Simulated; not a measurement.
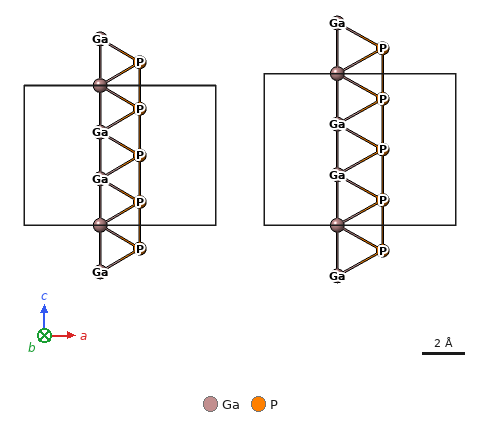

Two geometries of a wire of composition GaP, drawn at one scale. One is the start of a relaxation, the other its converged end. The picture is a ball-and-stick view of the 3 repeat of the cell, with the vacuum cut short, seen along the b axis.

Method: DFT PBEsol, scalar-relativistic, plane waves, PAW. (plane-wave cutoff 420 eV; k-point mesh 1 × 1 × 28; occupations gaussian; smearing width 0.05 eV; collinear spin; cell relaxed at fixed a, b, alpha, beta, gamma; force threshold 0.01 eV/Å; at most 45 steps)

> Which of the two is the end point?

The right one is the relaxed one. Case: strip chain of atoms. The largest moves relative to the structure's centre, 0.14 Å, are those of Ga and P atoms. By element the largest moves are Ga 0.14 Å, P 0.14 Å. Along the periodic axis the drawn cell goes c 6.740 → 7.316 Å (+8.5 %). Near-neighbour distances that change, for instance: Ga–P 2.214 → 2.501 Å, Ga–Ga 2.247 → 2.439 Å, P–P 2.247 → 2.439 Å. Bond angles that change, for instance: P–Ga–P 61.0° → 58.4°, Ga–P–Ga 61.0° → 58.4°. After 5 accepted moves (6 points after the start) the energy has fallen by 0.660 eV per cell of the calculation. The largest force component goes from 3.4 to 0.002 eV/Å. At 1 point the geometry stayed and the basis and grid were re-selected for the new cell (energy shift of 1.6 meV per cell of the calculation at most each time). The program noted that the starting moments weren't kept. Cost: 23 s on 2 threads of AMD EPYC 9R45 96-Core Processor (Zen 5), with other jobs on the host, peak memory 0.55 GiB.

Limits of the set-up: the k-point mesh may be coarse for a cell with partly filled bands.
